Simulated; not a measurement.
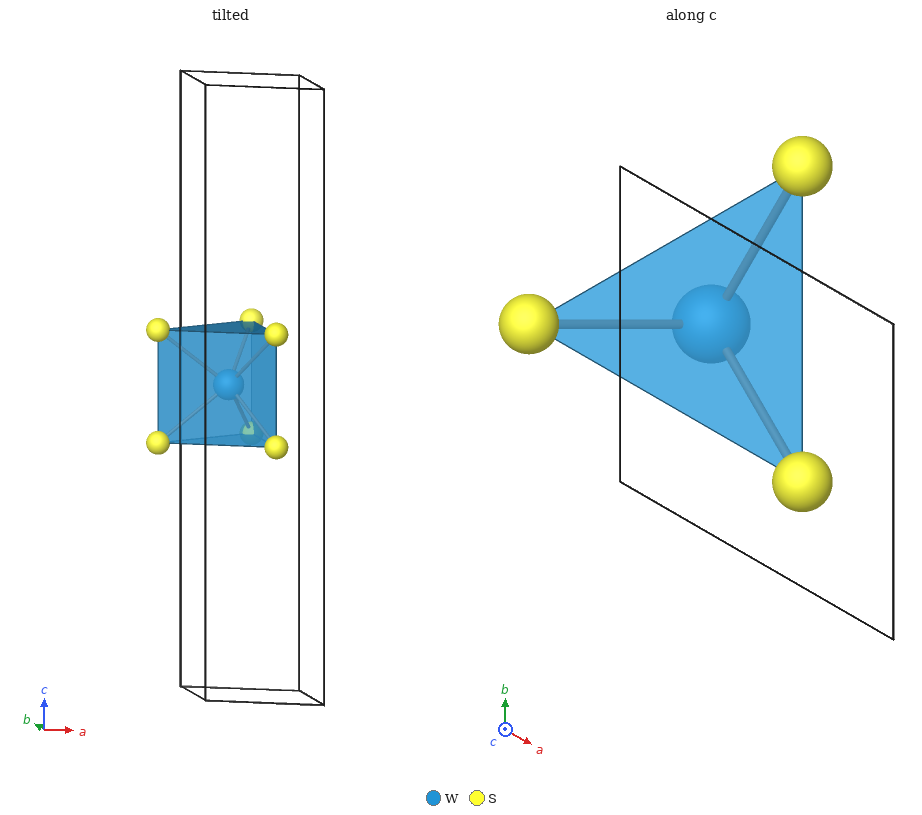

A polyhedral rendering, viewed slightly off an axis and along the c axis. Thin lines show the simulation cell, with boundary atoms drawn in all their periodic places. A few atoms beyond the faces are included.

WS$_{2}$, space group P-6m2 (No. 187), a = 3.324 Å, b = 3.324 Å, c = 16.515 Å, α = 90.00°, β = 90.00°, γ = 120.00°. It goes back to a structure listed in the Materials Project. The cell was then strained or its atoms displaced on purpose. A calculation with the program used it as input.

This one geometry was computed with an electronic-structure code (DFT, plane waves, PAW) at three levels of theory: PBE, r2SCAN and HSE06.

**Which level gives the highest pressure at this volume, and what does that say about its equilibrium volume?**

Highest: PBE (-2.2 GPa), which points to the largest equilibrium volume. Lowest, with the smallest volume: HSE06 (-3.7 GPa). Levels within 0.5 GPa of each other can't be told apart.

**How does the band gap change with the level of theory?**

PBE: a gap of 0.77 eV, indirect; r2SCAN: a gap of 0.84 eV, indirect; HSE06: a gap of 1.18 eV, indirect.

**Collect the results in a table.**

| level | cutoff (eV) | k-mesh of the run's cell | gap (eV) | pressure (GPa) |
| --- | --- | --- | --- | --- |
| PBE | 420 | 12×12×2 | 0.77 | -2.2 |
| r2SCAN | 500 | 12×12×2 | 0.84 | -2.9 |
| HSE06 | 420 | 6×6×2 | 1.18 | -3.7 |

Gaps are taken on the k-mesh, the band path or extra points of each run.

Wall time of the runs with 3 atoms in the input: PBE single point, 13 s; r2SCAN single point, 22 s; HSE06 single point, 2.7 min. They ran on 4 threads of Intel Xeon at 2.5 GHz (Skylake/Cascade Lake). Launch command: `dft run input.yaml --threads 4 --pin off --max-ram 4608MiB --backend cpu --events-out ev --progress --plain --runs-dir out`. Each time covers all that its run computed. The hosts were shared, and the program was a development build.
